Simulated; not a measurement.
Single-point calculation, with input and output: Ta

- system: Ta (1 atom in the cell)
- method: DFT PBEsol, scalar-relativistic, plane waves, PAW, no spin polarisation

The structure derives from an entry of the Crystallography Open Database. It belongs to a series of runs on one base structure; here: ratio of the length along z to the lengths across it x 0.707, volume and fractional coordinates fixed. Figures and captions count atoms from 1; the log counts them from 0 in places.

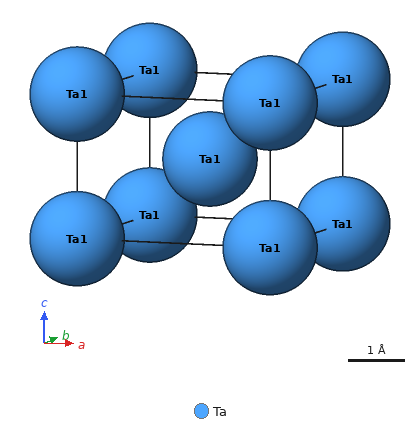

The structure (spheres-only view of the cell 2 times as large as that of the calculation, set on its symmetry axes, seen slightly off an axis; atoms are numbered from 1 in the order of the input). An atom can appear more than once, as a periodic image.

**Results in brief**

- outcome: converged
- space group (tolerance 0.01 Å): I4/mmm (139)
- electrons treated: 13
- free energy: −9806.0963 eV
- Fermi energy: 18.790 eV
- gap on the k-point mesh: none (metallic)
- pressure: 4.25 GPa
- largest force (length of the vector): under 0.001 eV/Å
- hardware: 1 thread of Intel Xeon @ 2.70GHz, 189 GiB of memory available, shared host
- wall time: 11 s
- peak memory: 0.47 GiB

**Notes**

Spin–orbit coupling is left out, which matters for Ta.

**The input**
```yaml
crystal:
  lattice:
    - [-1.8535924404, 1.8535924404, 1.3104898553]
    - [1.8535924404, -1.8535924404, 1.3104898553]
    - [1.8535924404, 1.8535924404, -1.3104898553]
  atoms:
    - { symbol: Ta, position: [0.0, 0.0, 0.0] }
basis:
  ecutwfc: 420
kpoints:
  mp_grid: { grid: [22, 22, 22] }
hamiltonian:
  xc: pbesol
scf:
  occupations: { method: gaussian, width: 0.15 }
output:
  forces: true
  stress: true
  eigenvalues: true
  write_density: true
  write_potential: true
  elf: true
  volumetric_format: npy
```

Run as:
```bash
dft run input.yaml --threads 1 --pin off --max-ram 2560MiB --backend cpu --events-out ev --progress --plain --runs-dir out
```

**What the program printed**
```
Engine: dft, x86_64-unknown-linux-gnu
Pseudopotentials: kind: paw
Pseudopotential: Ta, paw, valence charge 13, recommended cutoff 420 eV (normal), Ta.paw
Functional definition: PBEsol
  exchange = pbesol_x
  correlation = pbesol_c
Crystal: 1 atoms, lattice volume = 18.010 Å³
Basis set: ecut = 420 eV, 337 PW (Γ), exchange–correlation on 40×40×40 points (8 copies of the dense FFT grid, shifted against one another)
Bands: 11, of which v1, the nominal top of the filled ones, is band 7 counted from 1 (6 counted from 0)
Symmetry: 16 space group operations
Space group: I4/mmm (ITA 139), of the structure as read, at distance tolerance 2.6e-5 Å
k-points: 834 of 10648
Non-local potential: Ta, projectors of the file, l = 0: 3, l = 1: 2, l = 2: 2, l = 3: 1
PAW form: soft (Blöchl's): semilocal exchange-correlation on the pseudo side does not see the compensation charge
PAW frozen core: Ta, regenerated for the run's functional, and the local potential with it (the file was generated under x = pbe(κ = 0.804, μ = 0.2195149727645171), c = pbe(β = 0.06672455060314922))
PAW one-centre angular grid: Ta, 590 points (default); XC on 64 Gauss nodes
Initial density: superposition of atomic densities (neutral atoms: chi_scale 0, normalization atom), corrected by the library's trained network
Initial wavefunctions: pseudopotential atomic-orbital guess
Functional: x = pbesol(κ = 0.804, μ = 0.12345679012345678), c = pbesol(β = 0.046)
SCF iter   1: F=—  HF=-9806.099142 eV  |F-HF|=—  |Δ(HF+E_count)|=         —  Δρ=6.90e-3  dr2=7.54e-3  ethr=1.77e-3  ⟨swp⟩=5.1  Hψ=51242  notcnv=0
preconditioner: auto → none  [metal: Δε(μ)=0.001 eV  Ē_g=8.286 eV  σ=0.150 eV  W_gap=0.00  n_scr=4 (ndim 8)  ℏωp=19.6 eV  f_vac=0.000  D(μ)=1.38/eV (n_scr^D=16)  sad-step TF]
SCF iter   2: F=—  HF=-9806.097277 eV  |F-HF|=—  |Δ(HF+E_count)|=   1.86e-3  Δρ=4.02e-3  dr2=2.81e-3  ethr=5.80e-5  ⟨swp⟩=1.0  Hψ=15875  notcnv=0
SCF iter   3: F=—  HF=-9806.096298 eV  |F-HF|=—  |Δ(HF+E_count)|=   9.80e-4  Δρ=3.80e-4  dr2=1.36e-5  ethr=2.16e-5  ⟨swp⟩=2.1  Hψ=10872  notcnv=0
SCF iter   4: F=—  HF=-9806.096292 eV  |F-HF|=—  |Δ(HF+E_count)|=   5.22e-6  Δρ=6.01e-5  dr2=3.97e-7  ethr=1.05e-7  ⟨swp⟩=2.5  Hψ=14401  notcnv=0
iter 5 did not close the SCF: its close was put off for the readings that it lacked (scf_convergence_deferred on its scf_iter line)
SCF iter   5: F=-9806.096292 eV  HF=-9806.096292 eV  |F-HF|=3.30e-9  |Δ(HF+E_count)|=   1.19e-7  Δρ=1.27e-5  dr2=1.35e-8  ethr=3.05e-9  ⟨swp⟩=2.9  Hψ=14735  notcnv=0
SCF iter   6: F=-9806.096292 eV  HF=-9806.096292 eV  |F-HF|=8.19e-11  |Δ(HF+E_count)|=  5.75e-10  Δρ=2.15e-6  dr2=2.73e-10  ethr=1.04e-10  ⟨swp⟩=5.8  Hψ=46555  notcnv=0
SCF 1 converged in 6 iterations: F = -9806.096292 eV  dr2 = 2.73e-10
  greatest PAW one-centre occupation: 1.000 electrons in one spin orbital (limit 2), on the Ta atom at site 0 (counted from 0), in its partial waves of l = 0
```

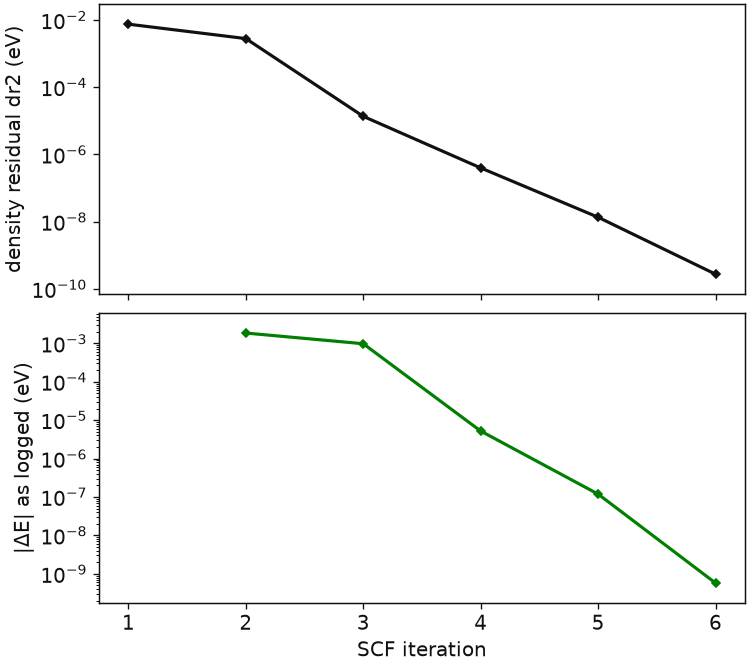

Convergence of the self-consistent field: density residual dr2 and size of the energy change against the SCF iteration. The residual falls at every step.

```
SCF converged after 6 iterations
Free energy (F): -9806.096292 eV
Harris-Foulkes:  -9806.096292 eV  (|F-HF|=8.19e-11)
Internal energy: -9806.080551 eV  (E = F + TS)
E sigma→0 (E₀):  -9806.088422 eV
Entropy (-TS):   -0.015742 eV (-15.742 meV/atom)
Fermi energy:    18.789722 eV
--- Per-component energies (eV) ---
  E_band       = -104.826731
  E_kinetic    = 367.495967
  E_local      = -572.016508  (includes V_loc(G=0)·N_el)
  E_nonlocal   = 18.637129
  E_hartree    = 200.378820
  E_xc         = -217.197249
  E_vxc        = -204.105730  (∫ρ·V_xc dr)
  E_paw        = -8272.920706  (= ΣΔE_a)
  E_vpaw       = -115.595392  (= ΣTr[D̂ρ^β])
  E_aug_tail   = 0.000144  (compensation charges beyond the density's cutoff)
  E_ewald      = -1330.671795
  E_core_change = 0.213646  (= ΣΔE_core)
  E_smearing   = -0.015742  (= −TS)
  E_closure    = 0.000000  (closes the sum)
  Σ components = -9806.096292   (vs F -9806.096292, Δ=0.00e0)
--- Forces (eV/Å), atoms counted from 1 ---
  atom   1  Ta     0.00000000     0.00000000    -0.00000000
  max |Σ_I F_I| component: 3.08e-33 eV/Å
--- Stress (GPa, compression-positive) ---
       -3.188108       0.000000       0.000000
        0.000000      -3.188108       0.000000
        0.000000      -0.000000      19.135161
  P = ⅓ Tr σ = 4.2530 GPa (42.530 kbar)
--- Band table (eV; the first three rows and the last of 834) ---
  k-point 0: bands = ["-48.4977", "-14.5877", "-14.5877", "-13.9397", "10.6291", "16.8389", "18.4834", "22.2111", "22.2111", "24.2718", "31.8775"]
  k-point 1: bands = ["-48.4961", "-14.6108", "-14.5860", "-13.9428", "10.7012", "16.8696", "18.4497", "22.1890", "22.2719", "24.1844", "31.9131"]
  k-point 2: bands = ["-48.4915", "-14.6777", "-14.5810", "-13.9518", "10.9120", "16.9578", "18.3596", "22.1252", "22.4524", "23.9438", "31.9712"]
  k-point 833: bands = ["-48.3462", "-15.4529", "-15.4529", "-14.2483", "14.3086", "14.8615", "24.3843", "24.3843", "25.7532", "25.7532", "26.1559"]
```

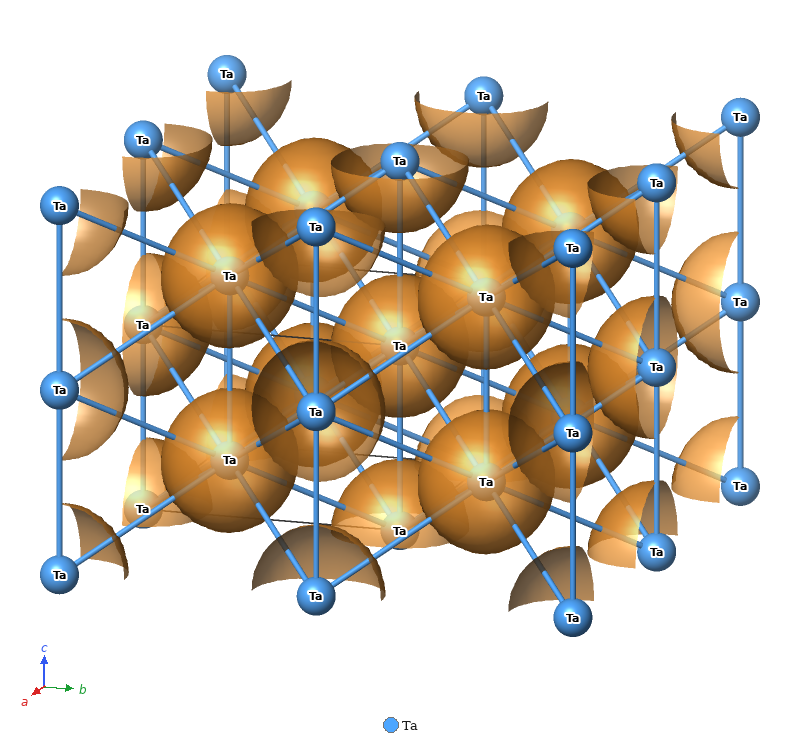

Isosurface of the valence charge density (pseudo) at 0.8 e/Å³ (orange), seen slightly off an axis. Sticks mark near contacts. The outline is the cell set on symmetry axes. At this value the density breaks into separate islands; it holds about 65 % of the electrons treated as valence (semicore included). It is pinched off along the Ta–Ta (2.62 Å) and Ta–Ta (2.93 Å) contacts. On the grid the lowest density along these lines, outside the cores, is 0.47 e/Å³ (Ta–Ta, 2.62 Å) and 0.3 e/Å³ (Ta–Ta, 2.93 Å). The fields are those of the smooth PAW valence density.

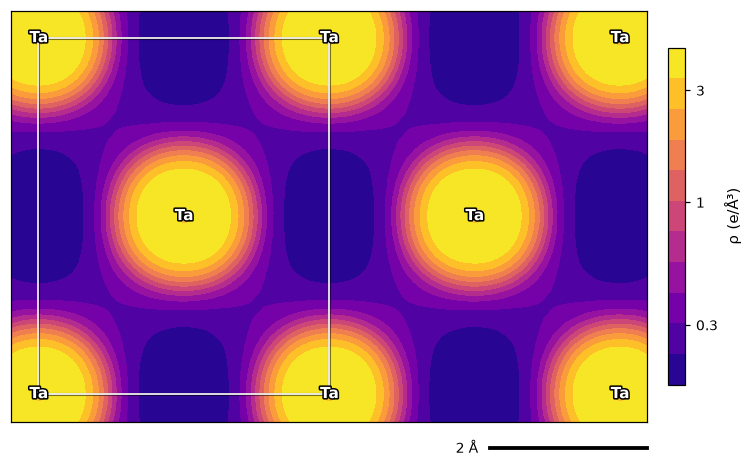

Valence pseudo-density on the (101̄) plane of the conventional cell. Ta–Ta (2.93 Å): ρ at the midpoint is about 0.3 e/Å³. Away from the nuclei the density in this plane falls to 0.17 e/Å³ at its lowest.

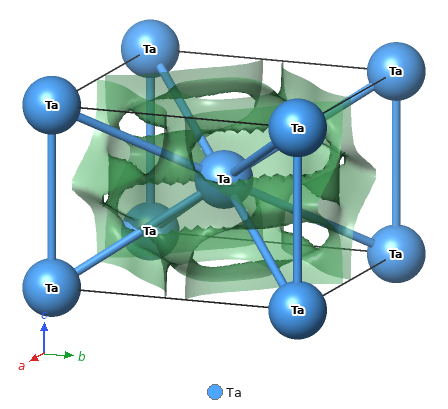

Isosurface of the ELF at 0.4 (green), seen slightly off an axis. Core shells and regions of very low density are left out. Sticks mark near contacts. The outline is the cell set on symmetry axes. Values along some short contacts: Ta–Ta (2.62 Å): the ELF is about 0.30 at the midpoint; no shared electron pair.
